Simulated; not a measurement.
# Calculations on ZnSe

Part 1: Vibrations

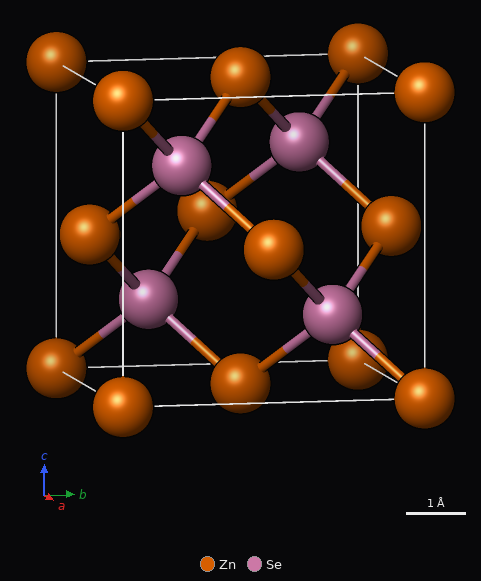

Phonons of solid ZnSe relaxed at 16 GPa, space group F-43m (No. 216), at the zone centre. The picture is a ball-and-stick view of the conventional cell (4 times the calculation's cell), seen slightly off an axis. Lengths and directions refer to the drawn axes.

Method: DFT LDA, scalar-relativistic, plane waves, PAW.

Input
```yaml
crystal:
  lattice:
    - [0.0, 2.6423454467, 2.6423454467]
    - [2.6423454467, 0.0, 2.6423454467]
    - [2.6423454467, 2.6423454467, 0.0]
  atoms:
    - { symbol: Zn, position: [0.0, 0.0, 0.0] }
    - { symbol: Se, position: [0.75, 0.75, 0.75] }
basis:
  ecutwfc: 420
kpoints:
  mp_grid: { grid: [10, 10, 10] }
hamiltonian:
  xc: lda
scf:
  occupations: { method: fixed }
output:
  eigenvalues: true
phonons:
  method: dfpt
  dielectric: true
  rigid_motions: translations
  eigenvectors: true
```

Command:
```bash
dft run input.yaml --threads 1 --pin off --max-ram 3072MiB --backend cpu --events-out ev --progress --plain --runs-dir out
```

Frequencies are those without the non-analytic (LO–TO) term.

Which optical modes does it have, at what frequencies, and is it stable there?

Answer. The calculation's cell holds 2 atoms, so there are 3 optical modes, in 1 level. The optical modes span T₂. No level is unstable.

```csv
level,symmetry,frequency (cm⁻¹),activity
1,T₂,280,infrared- and Raman-active
```

The displacement patterns (one member of each degenerate set):

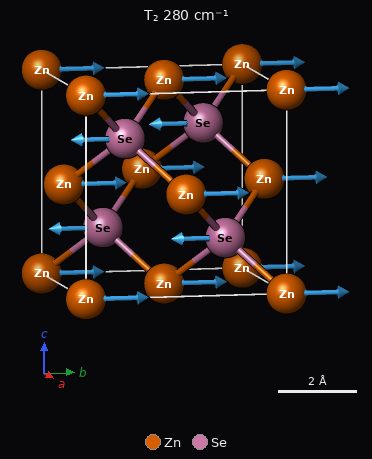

Part 2: Vibrations

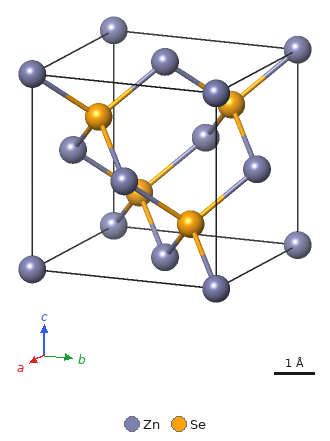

Lattice vibrations of a crystal of ZnSe relaxed at 30 GPa, space group F-43m (No. 216), at the zone centre. A ball-and-stick model of the conventional cell (4 times the calculation's cell), seen slightly off an axis. Lengths and directions refer to the drawn axes.

Method: DFT LDA, scalar-relativistic, plane waves, PAW.

Input
```yaml
crystal:
  lattice:
    - [0.0, 2.5681027581, 2.5681027581]
    - [2.5681027581, 0.0, 2.5681027581]
    - [2.5681027581, 2.5681027581, 0.0]
  atoms:
    - { symbol: Zn, position: [0.0, 0.0, 0.0] }
    - { symbol: Se, position: [0.75, 0.75, 0.75] }
basis:
  ecutwfc: 420
kpoints:
  mp_grid: { grid: [10, 10, 10] }
hamiltonian:
  xc: lda
scf:
  occupations: { method: fixed }
output:
  eigenvalues: true
phonons:
  method: dfpt
  dielectric: true
  rigid_motions: translations
  eigenvectors: true
```

Command:
```bash
dft run input.yaml --threads 1 --pin off --max-ram 3072MiB --backend cpu --events-out ev --progress --plain --runs-dir out
```

Frequencies are those without the non-analytic (LO–TO) term.

Question: Give the spectrum at this point.

Answer: The calculation's cell holds 2 atoms, so there are 3 optical modes, in 1 level. The optical modes span T₂. No level is unstable.

```csv
level,symmetry,frequency (cm⁻¹),activity
1,T₂,318,infrared- and Raman-active
```

The modes drawn as arrows (one member of each degenerate set):

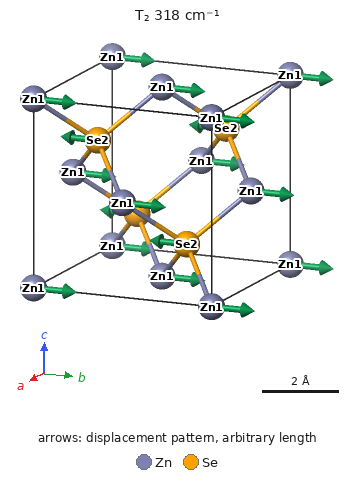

Part 3: One mode

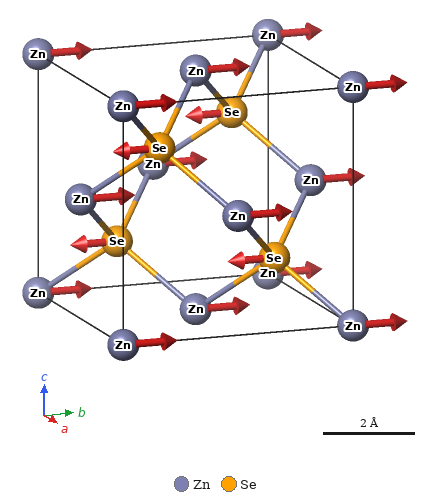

One vibrational mode of a crystal of ZnSe relaxed at 6 GPa at the zone centre. Displacements are drawn as red arrows; their common scale and sign are arbitrary. Style: ball-and-stick. Shown: the conventional cell (4 times the calculation's cell), slightly off an axis. Lengths and directions refer to the drawn axes.

Method: DFT LDA, scalar-relativistic, plane waves, PAW.

Input file:
```yaml
crystal:
  lattice:
    - [0.0, 2.7184863105, 2.7184863105]
    - [2.7184863105, 0.0, 2.7184863105]
    - [2.7184863105, 2.7184863105, 0.0]
  atoms:
    - { symbol: Zn, position: [0.0, 0.0, 0.0] }
    - { symbol: Se, position: [0.75, 0.75, 0.75] }
basis:
  ecutwfc: 420
kpoints:
  mp_grid: { grid: [10, 10, 10] }
hamiltonian:
  xc: lda
scf:
  occupations: { method: fixed }
output:
  eigenvalues: true
phonons:
  method: dfpt
  dielectric: true
  rigid_motions: translations
  eigenvectors: true
```

Launched with:
```bash
dft run input.yaml --threads 1 --pin off --max-ram 3072MiB --backend cpu --events-out ev --progress --plain --runs-dir out
```

Frequencies are those without the non-analytic (LO–TO) term.

Describe the mode and give its frequency.

Answer. This is the T₂ mode (triply degenerate; one member of the set is drawn) at 30.4 meV, the only optical level, infrared- and Raman-active by symmetry. The Zn sublattice moves against the Se sublattice, along b; the kinetic energy is shared as Zn 55 %, Se 45 %. Its infrared intensity is 6.7 (D/Å)²/amu for the set. The value is the transverse one; the longitudinal partner lies at 276 cm⁻¹.

Part 4: One mode

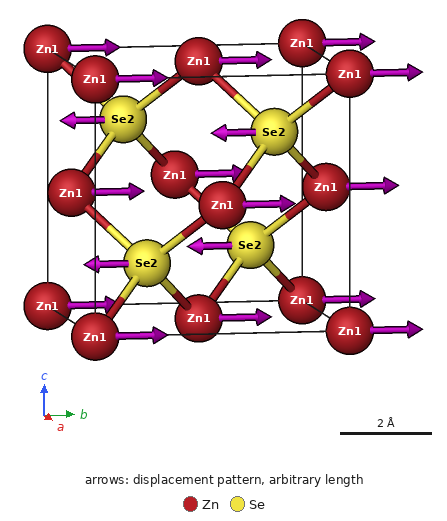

One vibrational mode of crystalline ZnSe at the zone centre. Displacements are drawn as purple arrows; their common scale and sign are arbitrary. Style: ball-and-stick. Shown: the conventional cell (4 times the calculation's cell), slightly off an axis. Lengths and directions refer to the drawn axes.

The calculation used an electronic-structure code, DFT PBE, scalar-relativistic, plane waves, PAW. (plane-wave cutoff 420 eV; k-point mesh 8 × 8 × 8; occupations fixed; no spin polarisation)

Frequencies are those without the non-analytic (LO–TO) term.

> Give the symmetry, activity and frequency of this mode.

This is the T₂ mode (triply degenerate; one member of the set is drawn) at 195 cm⁻¹, the only optical level, infrared- and Raman-active by symmetry. The Zn sublattice moves against the Se sublattice, along b; the kinetic energy is shared as Zn 55 %, Se 45 %. Its infrared intensity is 8.6 (D/Å)²/amu for the set. The value is the transverse one; the longitudinal partner lies at 235 cm⁻¹.

Wall times: PBE phonon run, 37 s on one thread of Intel Xeon 6975P-C (Granite Rapids); LDA phonon run (3 runs), 88 s to 1.7 min each on one thread of Arm Neoverse V2. This isn't a like-for-like benchmark. The hosts were shared with other jobs. The program was a development build.
